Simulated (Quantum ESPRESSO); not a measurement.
**ZrO: fields calculation**

- system: ZrO (Fm-3m, 2 atoms in the cell)
- method: Kohn-Sham DFT of a periodic cell, PBE, DFT+U, JTH 2.0 PBE (Quantum ESPRESSO 7.5)

The structure derives from an entry of the Crystallography Open Database.

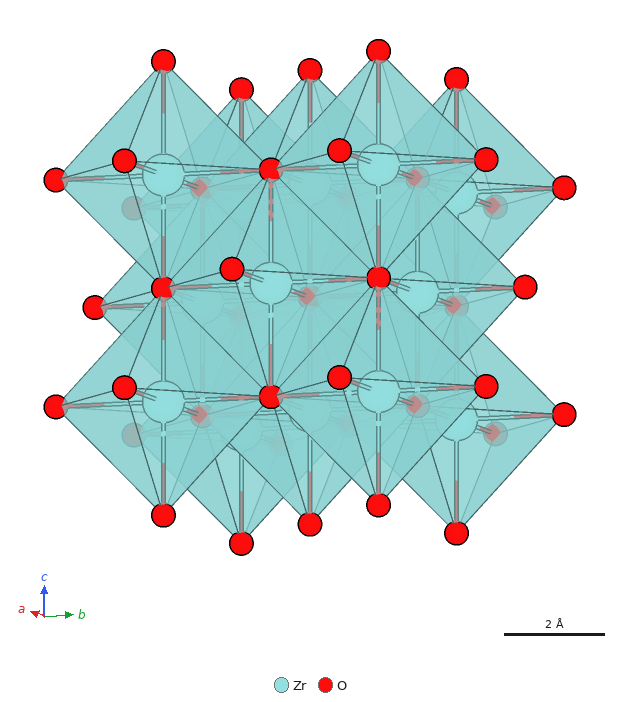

Fig. 1: The structure as given in the input (polyhedral view of the cell 4 times as large as that of the calculation, set on its symmetry axes, seen at an oblique angle; polyhedra are completed across the faces of the cell).

## The input
```
&CONTROL
  calculation = 'scf'
  prefix = 'pwscf'
  outdir = './tmp'
  pseudo_dir = './pseudo'
  tprnfor = .true.
  tstress = .true.
  disk_io = 'low'
/
&SYSTEM
  ibrav = 0
  nat = 2
  ntyp = 2
  ecutwfc = 36
  ecutrho = 216
  nbnd = 18
  occupations = 'fixed'
  nspin = 2
  starting_magnetization(1) = 0.0417
  starting_magnetization(2) = 0
  tot_magnetization = 60
  starting_ns_eigenvalue(1,1,1) = 0.392
  starting_ns_eigenvalue(2,1,1) = 0.975
  starting_ns_eigenvalue(3,1,1) = 0.213
  starting_ns_eigenvalue(4,1,1) = 0.735
  starting_ns_eigenvalue(5,1,1) = 0.27
  starting_ns_eigenvalue(1,2,1) = 0.774
  starting_ns_eigenvalue(2,2,1) = 0.44
  starting_ns_eigenvalue(3,2,1) = 0.723
  starting_ns_eigenvalue(4,2,1) = 0.206
  starting_ns_eigenvalue(5,2,1) = 0.681
  nosym = .true.
/
&ELECTRONS
  conv_thr = 4d-10
  electron_maxstep = 100
  mixing_beta = 0.3
/
ATOMIC_SPECIES
Zr    91.2240 Zr.GGA_PBE-JTH.UPF
O     15.9990 O.GGA_PBE-JTH.UPF
CELL_PARAMETERS angstrom
   0.0000000000    2.3100000000    2.3100000000
   2.3100000000    0.0000000000    2.3100000000
   2.3100000000    2.3100000000    0.0000000000
ATOMIC_POSITIONS crystal
Zr     0.0000000000    0.0000000000    0.0000000000
O      0.5000000000    0.5000000000    0.5000000000
K_POINTS automatic
10 10 10 0 0 0
HUBBARD {atomic}
U Zr-4d 6.0
```

Machine: 1 thread of Intel Xeon (Granite Rapids), 64 GiB of memory available, shared host.

Launched with:
```bash
OMP_NUM_THREADS=1 pw.x -in pw.in > pw.out
```

## Log
```
This program is part of the open-source Quantum ESPRESSO suite
     for quantum simulation of materials; please cite
         "P. Giannozzi et al., J. Phys.:Condens. Matter 21 395502 (2009);
         "P. Giannozzi et al., J. Phys.:Condens. Matter 29 465901 (2017);
         "P. Giannozzi et al., J. Chem. Phys. 152 154105 (2020);
          URL
     in publications or presentations arising from this work. More details at

     file Zr.GGA_PBE-JTH.UPF: wavefunction(s)  5S 5P 4D 0D renormalized
     file O.GGA_PBE-JTH.UPF: wavefunction(s)  0S 2P 0P renormalized

 %%%%%%%%%%%%%%%%%%%%%%%%%%%%%%%%%%%%%%%%%%%%%%%%%%%%%%%%%%%%%%%%%%%%%%%%%%%%%%
     Error in routine setup (1):
     too few spin up bands
 %%%%%%%%%%%%%%%%%%%%%%%%%%%%%%%%%%%%%%%%%%%%%%%%%%%%%%%%%%%%%%%%%%%%%%%%%%%%%%

     stopping ...
```

## What the run reported

```tsv
quantity	value
outcome	refused by the program
space group (tolerance 0.01 Å)	Fm-3m (225)
```

Some settings of this run were drawn to be unusual or wrong (spin set to collinear (from off); order set to fm (from nm); fixed_moment set to 60). The program refused the input: “setup (1): too few spin up bands”

Time and hardware: the Quantum ESPRESSO run behind this (2 atoms in its input) lasted 0.64 s of wall time on one thread of Intel Xeon 6975P-C (Granite Rapids). The machine was shared, so the time is rough.
